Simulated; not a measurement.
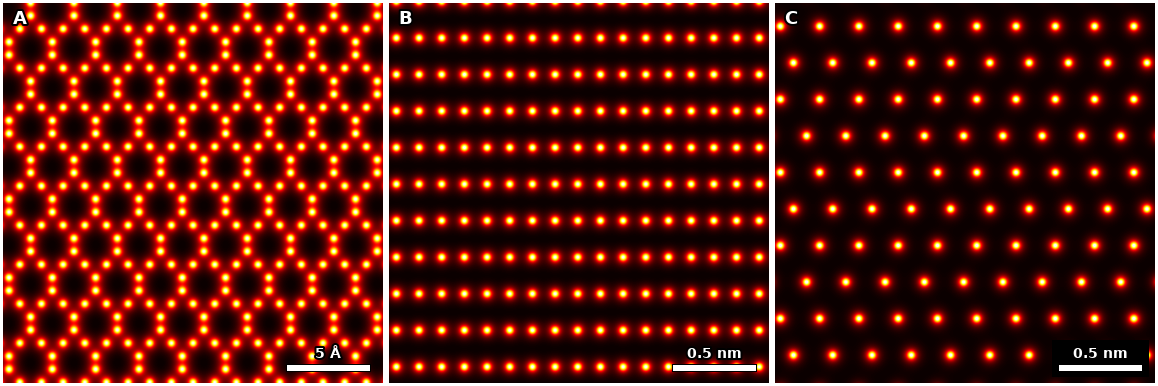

Three views of Re (P6_3/mmc, No. 194) along different zone axes. Computed as the sum of neutral-atom potentials (tabulated electron scattering factors, B = 0.3 Å²) projected along the beam and smoothed by 0.25 Å; brighter is more positive. Structure used: the end point of a relaxation with the program, DFT PBE, scalar-relativistic, plane waves, PAW.

```cif
data_structure
_symmetry_space_group_name_H-M 'P6_3/mmc'
_symmetry_Int_Tables_number 194
_cell_length_a 2.7769
_cell_length_b 2.7769
_cell_length_c 8.9487
_cell_angle_alpha 90.000
_cell_angle_beta 90.000
_cell_angle_gamma 120.000
_cell_volume 59.76
loop_
_atom_site_label
_atom_site_type_symbol
_atom_site_symmetry_multiplicity
_atom_site_Wyckoff_symbol
_atom_site_fract_x
_atom_site_fract_y
_atom_site_fract_z
_atom_site_occupancy
Re1 Re 2 a 0.00000 0.00000 0.00000 1
Re2 Re 2 c 0.33333 0.66667 0.25000 1
```

Q: Match the panels to the zone axes [100], [101] and [210].

A is [101]: projected cell 2.65 × 2.75 Å, 119°, plane group c2mm. B is [210]: projected cell 1.39 × 2.24 Å, 90°, plane group p2mm. C is [100]: projected cell 2.40 × 8.95 Å, 90°, plane group p2mg.

Time and hardware: the PBE cell relaxation behind this (4 atoms in its input) took 58 s on one thread (processor not recorded). The program was a development build.
